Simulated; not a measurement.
A series of calculations on NaBi

### Relaxation

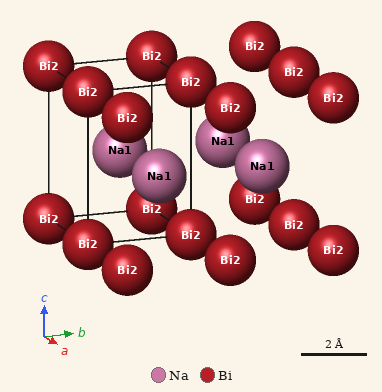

Crystalline NaBi (set up in P4/mmm), before the relaxation. A spheres-only model of the cell of the calculation, repeated 2 × 2 × 1 with one cell outlined, seen slightly off an axis.

All numbers below come from DFT PBEsol, scalar-relativistic, plane waves, PAW.

Input file:
```yaml
crystal:
  lattice:
    - [3.40520362, 0.0, 0.0]
    - [0.0, 3.40520362, 0.0]
    - [0.0, 0.0, 4.86713862]
  atoms:
    - { symbol: Na, position: [0.5, 0.5, 0.5] }
    - { symbol: Bi, position: [0.0, 0.0, 0.0] }
basis:
  ecutwfc: 420
kpoints:
  mp_grid: { grid: [12, 12, 10] }
hamiltonian:
  xc: pbesol
scf:
  occupations: { method: gaussian, width: 0.1 }
output:
  forces: true
  stress: true
  eigenvalues: true
relax:
  adjacent_minimum: "off"
  f_tol: 0.005
  max_steps: 80
  cell: { stress_tol: 0.05 }
```

Question: Predict the outcome.

Answer: The energy falls by 4.0 meV per cell of the calculation in 2 accepted moves (3 points after the start). All forces vanish by symmetry, so only the cell relaxes. The pressure goes from −0.63 to 0.03 GPa. The SCF was repeated once at an unchanged geometry on a basis and grid sized afresh for the cell, which shifted the energy by 0.1 meV per cell of the calculation at most. The atoms keep their places relative to the cell (all moves are under 0.005 Å). The drawn cell changes as follows: a = b 3.405 → 3.364 Å (−1.2 %), c 4.867 → 4.897 Å (+0.6 %); the volume changes by −1.8 %. Near-neighbour distances that change, for instance: Bi2–Bi2 3.405 → 3.364 Å, Na1–Na1 3.405 → 3.364 Å, Na1–Bi2 3.423 → 3.414 Å. The space group stays P4/mmm (No. 123). The run took of the order of 15 core-seconds on a shared host.

Step by step:

```json
{"step": "0", "E − E(0), meV/atom": "0.00", "pressure, GPa": "-0.63", "volume, Å³/atom": "28.218", "note": ""}
{"step": "1", "E − E(0), meV/atom": "-1.97", "pressure, GPa": "-0.09", "volume, Å³/atom": "27.789", "note": ""}
{"step": "2", "E − E(0), meV/atom": "-2.06", "pressure, GPa": "0.03", "volume, Å³/atom": "27.711", "note": ""}
{"step": "3", "E − E(0), meV/atom": "-2.01", "pressure, GPa": "0.03", "volume, Å³/atom": "27.711", "note": "same geometry, new basis"}
```

The end point in the same view:

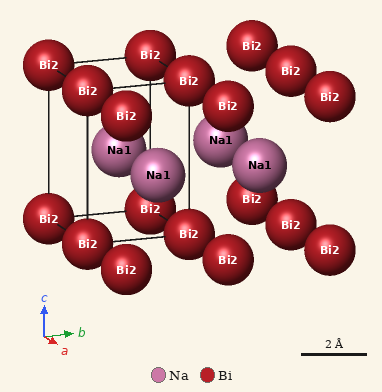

### Relaxation

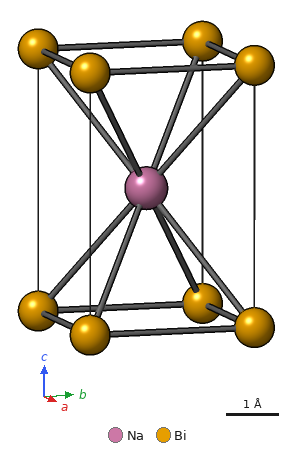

Starting structure of crystalline NaBi (set up in P4/mmm). A ball-and-stick model of the cell of the calculation, seen slightly off an axis.

Case: uniaxial strain along c of +4.5 %; a, b and atoms relaxed.

The calculation used DFT PBEsol, scalar-relativistic, plane waves, PAW.

The input:
```yaml
crystal:
  lattice:
    - [3.3264122975, 0.0, 0.0]
    - [0.0, 3.3264122975, 0.0]
    - [0.0, 0.0, 5.117008483]
  atoms:
    - { symbol: Na, position: [0.5, 0.5, 0.5] }
    - { symbol: Bi, position: [0.0, 0.0, 0.0] }
basis:
  ecutwfc: 420
kpoints:
  mp_grid: { grid: [12, 12, 10] }
hamiltonian:
  xc: pbesol
scf:
  occupations: { method: gaussian, width: 0.1 }
output:
  forces: true
  stress: true
  eigenvalues: true
relax:
  adjacent_minimum: "off"
  f_tol: 0.008
  max_steps: 40
  cell: { stress_tol: 0.05, fix: [c, angles] }
```

> Where does the relaxation end?

The atoms keep their places relative to the cell (all moves are under 0.005 Å). The volume changes by +1.3 %, with a = b 3.326 → 3.347 Å (+0.6 %), c unchanged at 5.117 Å. Near-neighbour distances that change, for instance: Bi2–Bi2 3.326 → 3.347 Å, Na1–Na1 3.326 → 3.347 Å, Na1–Bi2 3.475 → 3.485 Å. The space group stays P4/mmm (No. 123). The energy falls by 0.6 meV per atom in 2 accepted moves (3 points after the start). All forces vanish by symmetry, so only the cell relaxes. Pressure: −0.23 GPa at the start and −0.67 GPa at the end. At 1 point the geometry stayed and the basis and grid were re-selected for the new cell (energy shift of less than 0.05 meV per atom at most each time). The run took about 15 core-seconds on a shared host.

Step by step:

| step | E − E(0), meV/atom | pressure, GPa | volume, Å³/atom | note |
| --- | --- | --- | --- | --- |
| 0 | 0.00 | -0.23 | 28.310 |  |
| 1 | -0.61 | -0.63 | 28.632 |  |
| 2 | -0.62 | -0.67 | 28.666 |  |
| 3 | -0.65 | -0.67 | 28.666 | same geometry, new basis |

### A change

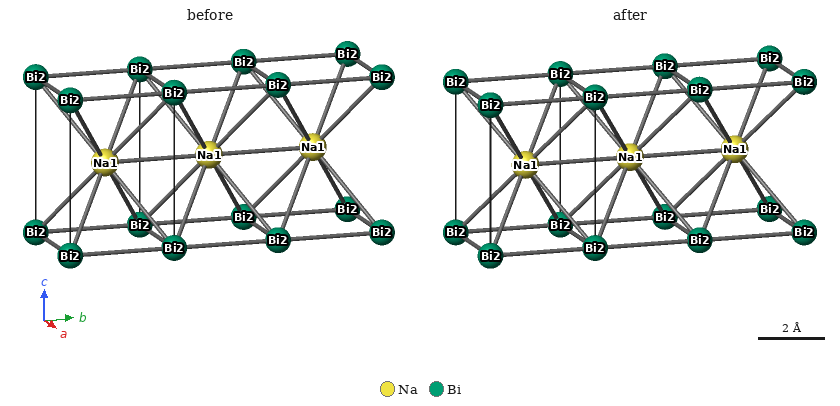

Left: crystalline NaBi (set up in P4/mmm). Right: the same structure after one change, at the same scale. The picture is a ball-and-stick view of the cell of the calculation, repeated 1 × 3 × 1 with one cell outlined, seen slightly off an axis.

Level of theory: DFT PBEsol, scalar-relativistic, plane waves, PAW. Set-up: plane-wave cutoff 420 eV; k-point mesh 12 × 12 × 10; occupations gaussian; smearing width 0.1 eV; no spin polarisation.

Q: What distinguishes the right structure from the left one?

A: Uniaxial strain along c, −3.0 %, is applied. The a and b axes and the atoms are relaxed.

Q: What does the change do?

A: It costs 4.2 meV per atom. Pressure: 0.0 GPa before, 0.5 GPa after. The principal stresses (compression positive) are 1.4 GPa along c and none across it. The drawn cell changes as follows: a = b 3.364 → 3.386 Å (+0.6 %), c 4.897 → 4.750 Å (−3.0 %); the volume changes by −1.7 %. The atoms keep their places relative to the cell (all moves are under 0.005 Å). Among the bonded contacts that change: Bi–Na 3.414 → 3.372 Å, Na–Na 3.364 → 3.386 Å, Bi–Bi 3.364 → 3.386 Å. The space group stays P4/mmm (No. 123).

### Series

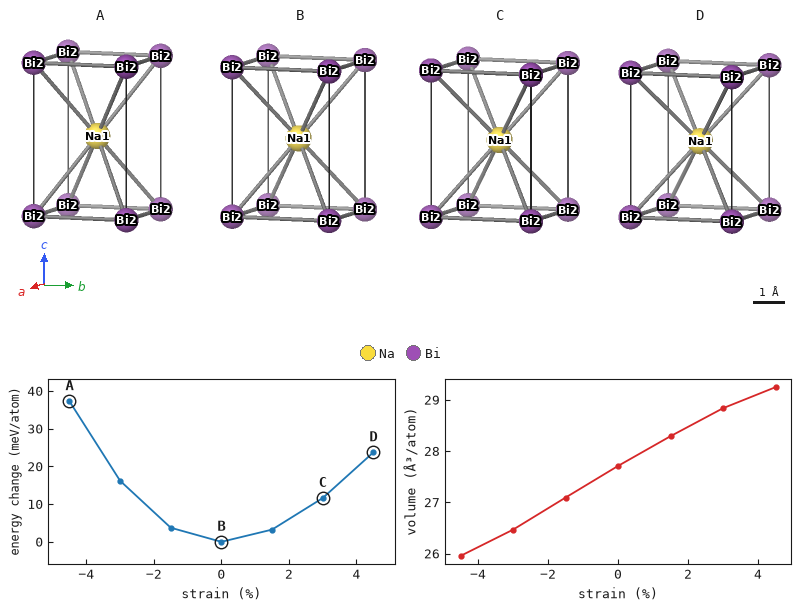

Members of a series of calculations on solid NaBi (set up in P4/mmm), marked on the first curve. A ball-and-stick model of the cell of the calculation, seen slightly off an axis.

These are results of DFT PBEsol, scalar-relativistic, plane waves, PAW, not measurements. Set-up: plane-wave cutoff 420 eV; k-point mesh 12 × 12 × 10; occupations gaussian; smearing width 0.1 eV; no spin polarisation.

Which kind of strain is it, and how does the structure respond?

Answer. Biaxial strain in the a–b plane, c and atoms relaxed. A (strain −4.5 %): energy change 37.3 meV/atom, volume 25.96 Å³ per atom. B (strain 0.0 %): energy change 0.0 meV/atom, volume 27.71 Å³ per atom. C (strain 3.0 %): energy change 11.6 meV/atom, volume 28.84 Å³ per atom. D (strain 4.5 %): energy change 23.7 meV/atom, volume 29.25 Å³ per atom. The rest compares A with D. Cell: a = b 3.213 → 3.516 Å (+9.4 %), c 5.029 → 4.733 Å (−5.9 %). Volume +12.7 %. Among the bonded contacts that change: Na–Na 3.213 → 3.516 Å, Bi–Bi 3.213 → 3.516 Å, Bi–Na 3.389 → 3.432 Å.
